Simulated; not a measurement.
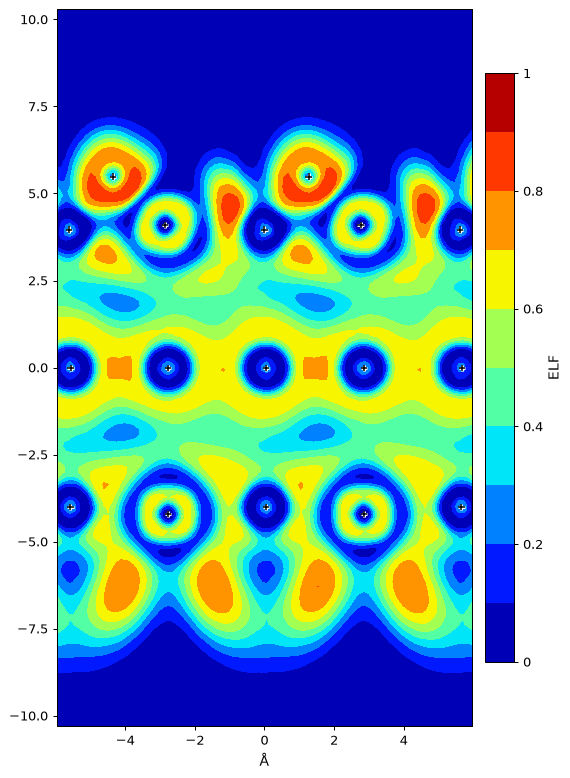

The electron localisation function on a plane through atoms (crosses mark nuclei in the plane).

The calculation used DFT PBE, scalar-relativistic, plane waves, PAW.

Candidates:
A. Ti4Al8HO (slab), a = 3.93 Å, b = 4.01 Å, c = 30.13 Å, α = 90.00°, β = 90.00°, γ = 90.00°. Computed without spin polarisation.
B. SnSe2 (slab), a = 3.87 Å, b = 3.87 Å, c = 29.40 Å, α = 90.00°, β = 90.00°, γ = 120.00°. 
C. LiTi16Al16 (cell with a defect), a = 8.16 Å, b = 8.96 Å, c = 8.96 Å, α = 78.05°, β = 62.93°, γ = 62.93°. Computed without spin polarisation.

Which candidate gave the map?

Answer. Candidate A: Ti4Al8HO on the (110) plane of the calculation cell, a cut from vacuum to vacuum, which holds Ti, Al and O. Al–O (1.99 Å): the ELF peaks at about 0.85 in the valence shell of O, 0.6 Å from its nucleus, and is about 0.75 at the midpoint. Ti–O (2.05 Å): the ELF peaks at about 0.85 in the valence shell of O, 0.6 Å from its nucleus, and is about 0.20 at the midpoint; no localised pair shows between them.

Wall times: PBE cell relaxation (3 atoms), 17 s; PBE relaxation (2 runs, 14 to 33 atoms), 4.1 to 10 min each. They ran on 4 threads of Intel Xeon 6975P-C (Granite Rapids) or Intel Xeon Platinum 8375C (Ice Lake). This isn't a like-for-like benchmark. The hosts were shared, so the times are rough. The program was a development build.
